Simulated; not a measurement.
# CdCu₂SnS₄: 6 runs along one coordinate

System: CdCu₂SnS₄ (8 atoms in the cell).
Method: Kohn-Sham DFT of a periodic cell, PBEsol, built-in PAW, no spin polarisation.

The 6 runs differ only in the geometry, by an even scaling of the cell at fixed fractional positions. The structure derives from a Materials Project entry.

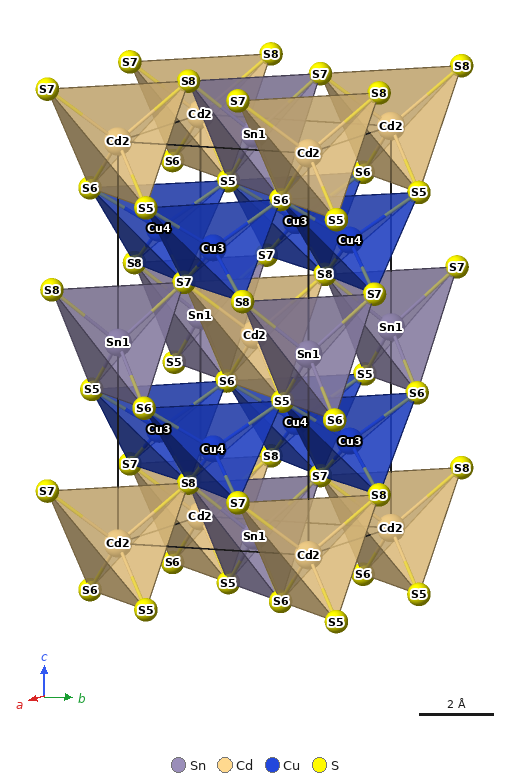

Figure 1. The structure of run 4 (polyhedral view of the cell 2 times as large as that of the calculation, set on its symmetry axes, seen slightly off an axis; polyhedra are completed across the faces of the cell; atoms are numbered from 1 in the order of the input).

## Input of run 4
```yaml
crystal:
  lattice:
    - [-2.809154, 2.809154, 5.493366]
    - [2.809154, -2.809154, 5.493366]
    - [2.809154, 2.809154, -5.493366]
  atoms:
    - { symbol: Sn, position: [0.5, 0.5, 0.0] }
    - { symbol: Cd, position: [0.0, 0.0, 0.0] }
    - { symbol: Cu, position: [0.25, 0.75, 0.5] }
    - { symbol: Cu, position: [0.75, 0.25, 0.5] }
    - { symbol: S, position: [0.11818, 0.11818, 0.516786] }
    - { symbol: S, position: [0.601394, 0.601394, 0.483214] }
    - { symbol: S, position: [0.88182, 0.398606, 0.0] }
    - { symbol: S, position: [0.398606, 0.88182, 0.0] }
hamiltonian:
  xc: pbesol
  pseudopotentials: { kind: paw }
kpoints:
  mp_grid: { grid: [7, 7, 7] }
scf:
  occupations: { method: fermi_dirac, width: 0.05 }
output:
  forces: true
  stress: true
  eigenvalues: true
```

Command:
```bash
dft run input.yaml --threads 4 --pin off --max-ram 11264MiB --backend cpu --events-out ev --progress --plain --runs-dir out
```

Run 3 differs from it as follows:
```diff
-    - [-2.809154, 2.809154, 5.493366]
-    - [2.809154, -2.809154, 5.493366]
-    - [2.809154, 2.809154, -5.493366]
+    - [-2.7903000494, 2.7903000494, 5.4564966609]
+    - [2.7903000494, -2.7903000494, 5.4564966609]
+    - [2.7903000494, 2.7903000494, -5.4564966609]
```

## Results, with one run withheld

```tsv
run	volume per atom (Å³)	free energy per atom, from the lowest run given (meV)	pressure (GPa)
1	20.375	1.61	1.44
2	20.808	0.00	−0.22
3	21.242	?	?
4	21.675	9.01	−3.00
5	22.109	18.71	−4.15
6	22.542	31.35	−5.17
```

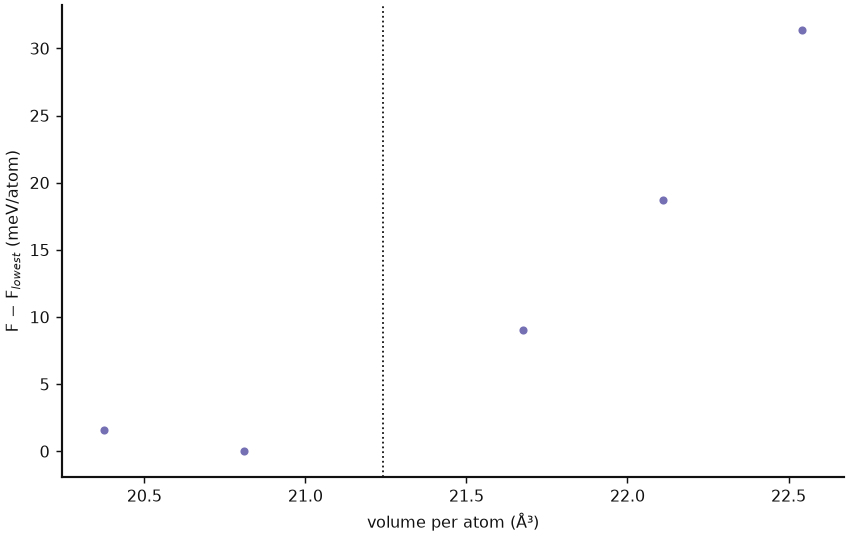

Figure 2. Free energy per atom of the runs given; the dotted line marks run 3.

Fit the runs given and predict run 3.

A cubic polynomial in V^(−2/3) (the Birch–Murnaghan form), fitted to the 5 runs given, misses them by at most 0.01 meV per atom. With x = V^(−2/3) − 0.12943 Å⁻², it reads F = 5.6349 − 3752.5 x + 6.1474e+05 x² + 1.9081e+06 x³ (meV per atom). At run 3 it gives 2.63 meV per atom, and the run itself gives 2.63. The slope of the fit gives a pressure −dF/dV of −1.69 GPa there, and the run prints −1.69 GPa. The fit has its minimum at 20.748 Å³ per atom, where V d²F/dV² gives 76.1 GPa. Cell shape and fractional positions are held, so this is the stiffness under even scaling; the relaxed bulk modulus wasn't computed.

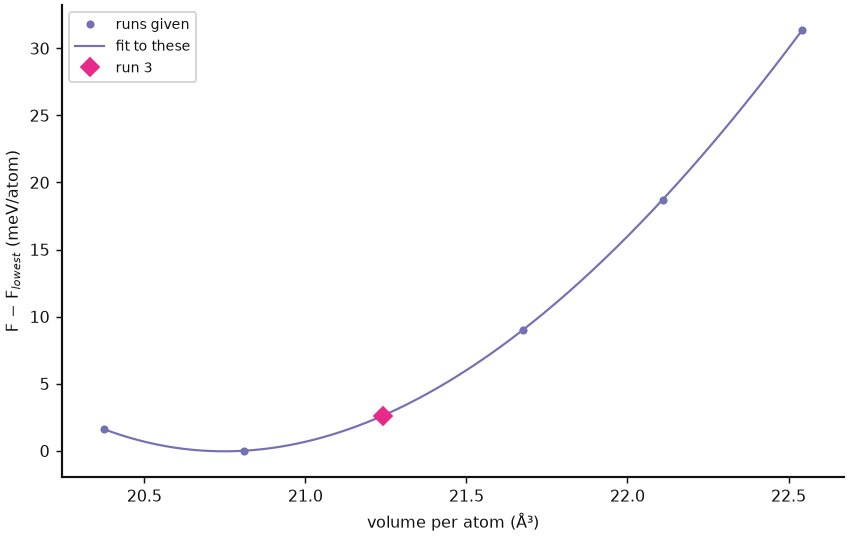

Figure 3. The fit and the withheld run.

## Output, shortened to warnings, some set-up lines, iterations and results (run 3)
```
Basis set: ecut = 420 eV, 3339 PW (Γ), exchange–correlation on 96×96×96 points (8 copies of the dense FFT grid, shifted against one another)
Symmetry: 8 space group operations
k-points: 40 of 343 (time reversal used)
Initial density: superposition of atomic densities (neutral atoms: chi_scale 0, normalization atom), corrected by the library's trained network
[...]
SCF iter   1: F=—  HF=-30854.411928 eV  |F-HF|=—  |Δ(HF+E_count)|=         —  Δρ=8.29e-3  dr2=9.49e-2  ethr=1.77e-3  ⟨swp⟩=6.8  Hψ=9427  notcnv=0  defer=22
SCF iter   2: F=—  HF=-30854.403863 eV  |F-HF|=—  |Δ(HF+E_count)|=   8.07e-3  Δρ=7.37e-3  dr2=6.89e-2  ethr=9.88e-5  ⟨swp⟩=2.0  Hψ=4720  notcnv=0  defer=160
SCF iter   3: F=—  HF=-30854.390476 eV  |F-HF|=—  |Δ(HF+E_count)|=   1.34e-2  Δρ=2.79e-3  dr2=1.15e-2  ethr=7.18e-5  ⟨swp⟩=2.0  Hψ=3052  notcnv=0  defer=120
SCF iter   4: F=—  HF=-30854.388074 eV  |F-HF|=—  |Δ(HF+E_count)|=   2.40e-3  Δρ=7.14e-4  dr2=9.73e-4  ethr=1.20e-5  ⟨swp⟩=2.1  Hψ=3055  notcnv=0  defer=120
SCF iter   5: F=—  HF=-30854.388009 eV  |F-HF|=—  |Δ(HF+E_count)|=   6.46e-5  Δρ=1.68e-4  dr2=7.37e-5  ethr=1.01e-6  ⟨swp⟩=2.4  Hψ=3148  notcnv=0  defer=120
SCF iter   6: F=—  HF=-30854.387971 eV  |F-HF|=—  |Δ(HF+E_count)|=   3.78e-5  Δρ=9.07e-5  dr2=9.92e-6  ethr=7.68e-8  ⟨swp⟩=2.0  Hψ=3294  notcnv=0  defer=120
SCF iter   7: F=—  HF=-30854.387976 eV  |F-HF|=—  |Δ(HF+E_count)|=   4.56e-6  Δρ=1.83e-5  dr2=6.22e-7  ethr=1.03e-8  ⟨swp⟩=2.0  Hψ=3024  notcnv=0  defer=120
SCF iter   8: F=—  HF=-30854.387976 eV  |F-HF|=—  |Δ(HF+E_count)|=   3.26e-7  Δρ=1.68e-5  dr2=3.54e-7  ethr=1.04e-10  ⟨swp⟩=9.9  Hψ=9709  notcnv=0
SCF iter   9: F=-30854.387976 eV  HF=-30854.387976 eV  |F-HF|=1.36e-9  |Δ(HF+E_count)|=   1.11e-8  Δρ=2.00e-6  dr2=5.73e-9  ethr=1.04e-10  ⟨swp⟩=3.0  Hψ=8455  notcnv=0
SCF 1 converged in 9 iterations: F = -30854.387976 eV  dr2 = 5.73e-9
SCF converged after 9 iterations
Free energy (F): -30854.387976 eV
Harris-Foulkes:  -30854.387976 eV  (|F-HF|=1.36e-9)
Internal energy: -30854.386653 eV  (E = F + TS)
E sigma→0 (E₀):  -30854.387315 eV
Entropy (-TS):   -0.001323 eV (-0.165 meV/atom)
Fermi energy:    8.333482 eV
--- Per-component energies (eV) ---
  E_band       = -1613.573368
  E_kinetic    = 1718.041418
  E_local      = -16817.689017  (includes V_loc(G=0)·N_el)
  E_nonlocal   = 920.125516
  E_hartree    = 7650.372725
  E_xc         = -1112.905809
  E_vxc        = -892.898602  (∫ρ·V_xc dr)
  E_paw        = -13684.652958  (= ΣΔE_a)
  E_vpaw       = -1841.888624  (= ΣTr[D̂ρ^β])
  E_aug_tail   = 0.000503  (compensation charges beyond the density's cutoff)
  E_ewald      = -9528.966032
  E_core_change = 1.287001  (= ΣΔE_core)
  E_smearing   = -0.001323  (= −TS)
  E_closure    = 0.000000  (closes the sum)
  Σ components = -30854.387976   (vs F -30854.387976, Δ=0.00e0)
--- Forces (eV/Å), atoms counted from 1 ---
  atom   1  Sn    -0.00000000     0.00000000     0.00000000
  atom   2  Cd    -0.00000000    -0.00000000     0.00000000
  atom   3  Cu    -0.00000000     0.00000000     0.00000000
  atom   4  Cu    -0.00000000    -0.00000000     0.00000000
  atom   5  S     -0.10390165    -0.10390165    -0.12502203
  atom   6  S      0.10390165     0.10390165    -0.12502203
  atom   7  S     -0.10390165     0.10390165     0.12502203
  atom   8  S      0.10390165    -0.10390165     0.12502203
  max |Σ_I F_I| component: 5.55e-17 eV/Å
--- Stress (GPa, compression-positive) ---
       -1.754635       0.000000       0.000000
        0.000000      -1.754635      -0.000000
        0.000000      -0.000000      -1.570362
  P = ⅓ Tr σ = -1.6932 GPa (-16.932 kbar)
```

Timing: 6 timed runs behind this (PBEsol single point; inputs of 8 atoms) needed 8.5 to 11 s of wall time each (median 10 s), on 4 threads of AMD EPYC 7R13 (Zen 3). The hosts were shared, and the program was a development build.
